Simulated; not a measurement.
A series of calculations on Tl

**1. Relaxation**

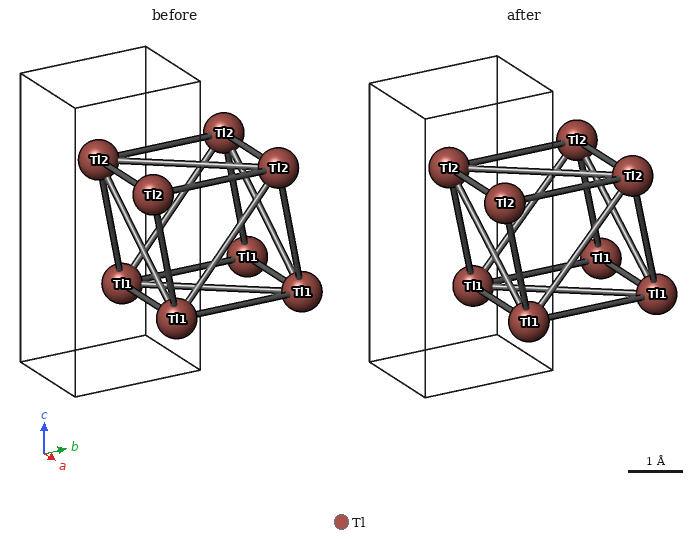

The structure of solid Tl (set up in P6_3/mmc) before (left) and after (right) a relaxation, at one scale.

The picture is a ball-and-stick view of the cell of the calculation, repeated 2 × 2 × 1 with one cell outlined, seen slightly off an axis.

Level of theory: DFT PBEsol, scalar-relativistic, plane waves, PAW. Settings: plane-wave cutoff 420 eV; k-point mesh 12 × 12 × 8; occupations gaussian; smearing width 0.1 eV; no spin polarisation; cell and atoms relaxed; force threshold 0.005 eV/Å; at most 80 steps.

### What changed between the two?

After 3 accepted moves (5 points after the start) the energy has fallen by 1.6 meV per atom. All forces vanish by symmetry, so only the cell relaxes. Pressure: 0.00 GPa at the start and −0.04 GPa at the end. The line search rejected the trial step at point 2 of the run, counted from 0. At 1 point the geometry stayed and the basis and grid were re-selected for the new cell (energy shift of less than 0.05 meV per atom at most each time). No atom moves by more than 0.005 Å relative to the cell. The volume changes by +0.5 %, with a = b 3.456 → 3.526 Å (+2.0 %), c 5.525 → 5.333 Å (−3.5 %). Near-neighbour distances that change, for instance: Tl1–Tl1 3.456 → 3.526 Å, Tl1–Tl2 3.408 → 3.355 Å. The space group stays P6_3/mmc (No. 194). The run took 21 s on 1 thread of Intel(R) Xeon(R) Platinum 8488C (Sapphire Rapids), on a shared host, peak memory 0.43 GiB.

**2. Relaxation**

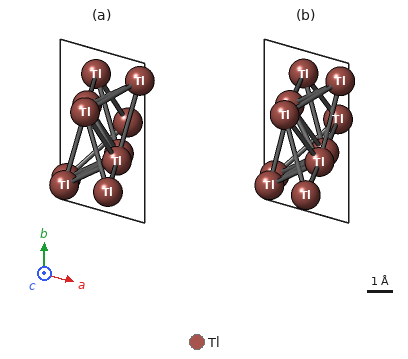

The structure of a slab of composition Tl (cut from the P6_3/mmc phase) before (left) and after (right) a relaxation, at one scale.

A ball-and-stick model of the cell of the calculation, outlined in the plane, without the vacuum, seen along the c axis.

Case: (1 0 1) slab, atoms relaxed. The slab is the (1 0 1) face of Tl.

Computed with DFT PBEsol, scalar-relativistic, plane waves, PAW. (plane-wave cutoff 420 eV; k-point mesh 10 × 6 × 1; occupations gaussian; smearing width 0.1 eV; no spin polarisation; dipole correction; atoms relaxed in a fixed cell; force threshold 0.02 eV/Å; at most 60 steps)

> Summarise the run.

Over 6 geometry steps the energy falls by 26.3 meV per cell of the calculation. Largest force component: 0.074 eV/Å at the start, 0.0049 eV/Å at the end. The largest moves relative to the structure's centre, 0.30 Å, are those of Tl atoms. The cell doesn't change. Among the contacts that change: Tl–Tl 3.526 → 3.385 Å, Tl–Tl 3.526 → 3.434 Å, Tl–Tl 3.355 → 3.426 Å, Tl–Tl 3.526 → 3.457 Å.

**3. A change**

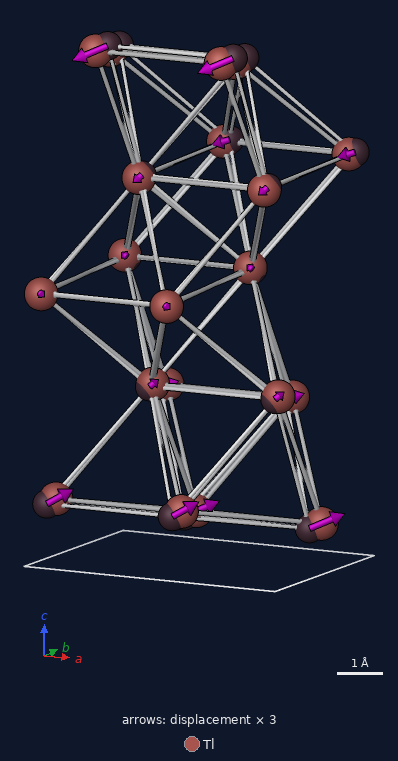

A (1 0 1) slab of Tl as cut from the relaxed bulk, drawn pale, and a changed version of it, drawn solid. The purple arrows show how the atoms are displaced, magnified 3 times. Style: ball-and-stick. Shown: the 2 × 1 repeat of the cell, outlined in the plane, without the vacuum, slightly off an axis.

Theory: DFT PBEsol, scalar-relativistic, plane waves, PAW. Set-up: plane-wave cutoff 420 eV; occupations gaussian; smearing width 0.1 eV; no spin polarisation. The k-mesh is chosen for each cell (10×6×13, 10×6×1).

Describe the change and its computed effect.

The atoms of the slab are relaxed at the bulk's in-plane cell. The surface energy (mean of the two faces) falls from 0.39 to 0.38 J/m². The top spacing, between the Tl and Tl planes, goes from 0.44 to 0.44 Å (−0.6 %), the bottom one (Tl to Tl) from 0.44 to 0.44 Å (−0.6 %). The cell doesn't change. The largest moves relative to the structure's centre, 0.30 Å, are those of Tl atoms. Among the bonded contacts that change: Tl–Tl 3.526 → 3.385 to 3.528 Å, Tl–Tl 3.355 → 3.304 to 3.426 Å.
